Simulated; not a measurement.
System: Ga.

```yaml
crystal:
  lattice:
    - [2.83291, 0.00000, 0.00000]
    - [0.00000, 3.34597, 0.00000]
    - [-1.36978, 0.00000, 4.06853]
  atoms:
    - { symbol: Ga, position: [0.13460, 0.75000, 0.77017] }
    - { symbol: Ga, position: [0.86540, 0.25000, 0.22983] }
```

Space group P2₁/m; a structure from a database of computed crystals, not necessarily the ambient phase; computed pressure about −3 GPa in this cell.

Level of theory: Kohn-Sham DFT of a periodic cell, r2SCAN, built-in PAW.

### Predict the valence pseudo-density and electron localisation function between the atoms.

Ga–Ga (2.76 Å): the density is about 0.24 e/Å³ at the midpoint; the ELF reaches about 0.55 near the midpoint.
Ga–Ga (2.83 Å): ρ at the midpoint is about 0.22 e/Å³; the ELF is about 0.45 at the midpoint.
Ga–Ga (2.89 Å): the density is about 0.19 e/Å³ at the midpoint; the ELF is about 0.40 at the midpoint.

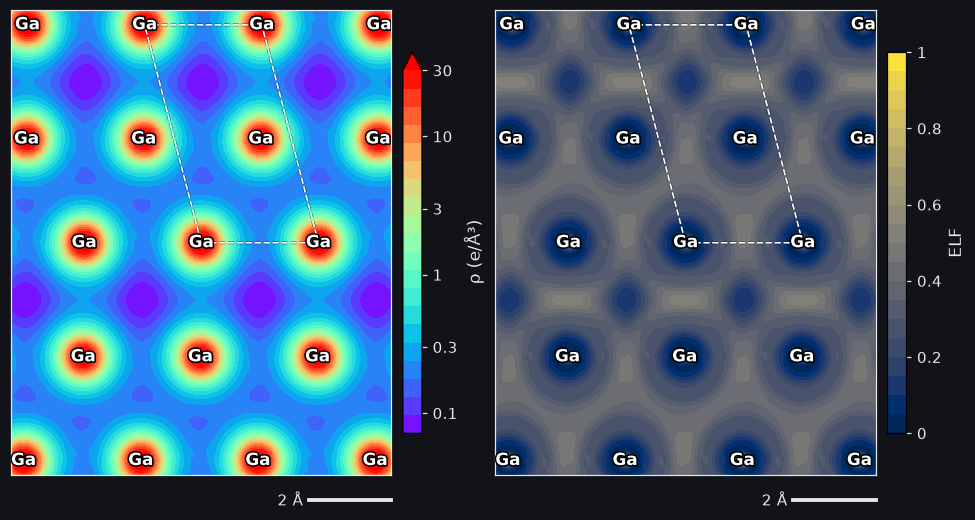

Computed valence pseudo-density and electron localisation function on the (011̄) plane of the conventional cell, in this order. 

In a PAW calculation such maps are meaningful between the atoms, not at the nuclei.

Run time: the r2SCAN single point behind this (2 atoms in its input) took 9.9 s of wall time on 2 threads of Arm Neoverse V1, with a peak memory of 0.48 GiB. The command was `dft run input.yaml --threads 2 --pin off --max-ram 5632MiB --backend cpu --events-out ev --progress --plain --runs-dir out`. The host was shared, and the program was a development build.
